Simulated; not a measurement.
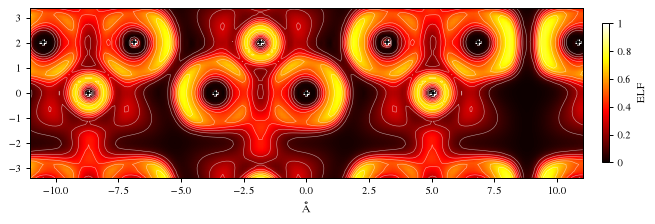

The electron localisation function on a plane through atoms (crosses mark nuclei in the plane).

All numbers below come from an electronic-structure code, DFT PBE+D3(BJ), scalar-relativistic, plane waves, PAW.

Candidates:
A. TiO₂, a = 3.79 Å, b = 3.79 Å, c = 9.57 Å, α = 90.00°, β = 90.00°, γ = 90.00°. Space group I4₁/amd; computed without spin polarisation.
B. Te₂W, a = 3.50 Å, b = 3.50 Å, c = 21.36 Å, α = 90.00°, β = 90.00°, γ = 120.00°. Space group P-6m2; a structure from a database of computed crystals, not necessarily the ambient phase.
C. Cu (slab), a = 5.04 Å, b = 5.04 Å, c = 21.35 Å, α = 90.00°, β = 90.00°, γ = 90.00°. Computed without spin polarisation.

Question: Which candidate gave the map?

Answer: Candidate B: Te₂W on the (110) plane of the conventional cell, which holds Te and W. Te–W (2.72 Å): the ELF is about 0.60 at the midpoint.

Cost: 3 timed runs behind this (inputs of 6 to 16 atoms) took 17 s to 1.7 min of wall time each, on 4 to 8 threads of Intel Xeon 6975P-C (Granite Rapids) or Intel Xeon Platinum 8259CL (Skylake/Cascade Lake). The hosts were shared with other jobs. The program was a development build.
